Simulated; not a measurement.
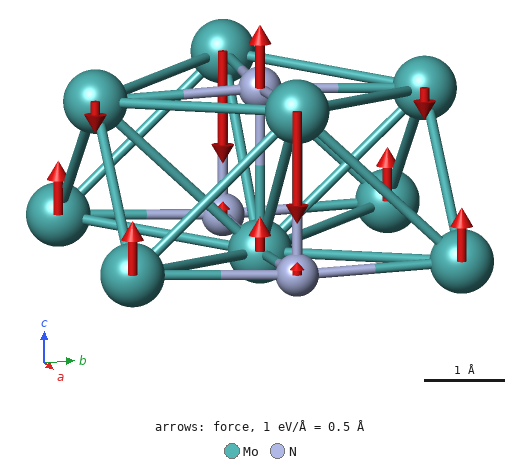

Starting geometry of a slab of composition Mo$_{2}$N (cut from the I4_1/amd phase) with the computed forces as red arrows. Style: ball-and-stick. Shown: the atoms within 4.2 Å of the atom that moves most (axes of the 2 × 2 repeat of the cell, outlined in the plane, without the vacuum (origin shifted)), slightly off an axis.

Case: clean slab, lower half held. The slab is the (0 0 1) face of Mo2N. 6 atoms are held fixed.

Level of theory: DFT PBE, scalar-relativistic, plane waves, PAW.

Input
```yaml
crystal:
  lattice:
    - [4.2534411084, 0.0, 0.0]
    - [0.0, 4.2534411084, 0.0]
    - [0.0, 0.0, 25.2009411057]
  atoms:
    - { symbol: Mo, position: [0.5, 0.5, 0.3372889911] }
    - { symbol: "N", position: [0.5, 0.0, 0.3406923351] }
    - { symbol: Mo, position: [0.0, 0.0, 0.3440956791] }
    - { symbol: Mo, position: [0.0, 0.5, 0.4169428235] }
    - { symbol: "N", position: [0.5, 0.5, 0.4203461675] }
    - { symbol: Mo, position: [0.5, 0.0, 0.4237495116] }
    - { symbol: Mo, position: [0.0, 0.0, 0.496596656] }
    - { symbol: "N", position: [0.0, 0.5, 0.5] }
    - { symbol: Mo, position: [0.5, 0.5, 0.503403344] }
    - { symbol: Mo, position: [0.5, 0.0, 0.5762504884] }
    - { symbol: "N", position: [0.0, 0.0, 0.5796538325] }
    - { symbol: Mo, position: [0.0, 0.5, 0.5830571765] }
    - { symbol: Mo, position: [0.5, 0.5, 0.6559043209] }
    - { symbol: "N", position: [0.5, 0.0, 0.6593076649] }
    - { symbol: Mo, position: [0.0, 0.0, 0.6627110089] }
basis:
  ecutwfc: 420
kpoints:
  mp_grid: { grid: [7, 7, 1] }
hamiltonian:
  xc: pbe
scf:
  occupations: { method: gaussian, width: 0.1 }
output:
  forces: true
  eigenvalues: true
  write_density: true
  write_potential: true
  elf: true
  volumetric_format: npy
relax:
  adjacent_minimum: "off"
  f_tol: 0.03
  max_steps: 70
  constraints: [{ sites: [0, 1, 2, 3, 4, 5] }]
efield:
  axis: 3
  dipole_correction: true
  ramp_width: 0.04
```

Run as
```bash
dft run input.yaml --threads 4 --pin off --max-ram 10240MiB --backend cpu --events-out ev --progress --plain --runs-dir out
```

> Is this structure relaxed? If not, where do the atoms go?

It isn't relaxed: the largest force vector, on Mo15, is 2.89 eV/Å. The final displacements follow the starting forces only in part (cosine between the two patterns 0.82). Over 4 geometry steps the energy falls by 0.614 eV per cell of the calculation. The largest force component left free by the constraints goes from 2.9 to 0.011 eV/Å. The atom that moves furthest is N14 (0.22 Å along the normal (+c)). Largest moves by element: N 0.22 Å, Mo 0.15 Å. The cell stays as it was. Some distances before and after: Mo10–Mo15 3.045 → 2.844 Å, Mo12–Mo15 2.924 → 2.763 Å, Mo10–Mo13 2.924 → 2.802 Å, Mo12–Mo13 2.809 → 2.722 Å. Among the angles between lasting bonds that change: Mo13–N14–Mo13 175.4° → 161.6°, Mo15–N14–Mo15 175.4° → 165.0°, Mo10–N14–Mo15 92.3° → 82.5°.

Limits of the set-up: the cell has an odd number of electrons but was run without spin polarisation.

Cost: a run of the PBE relaxation behind this (15 atoms in its input) needed 1.8 min of wall time on 4 threads of AMD EPYC 7B13 (Zen 3), with a peak memory of 1.5 GiB. The host was shared, so the time is rough. The program was a development build.
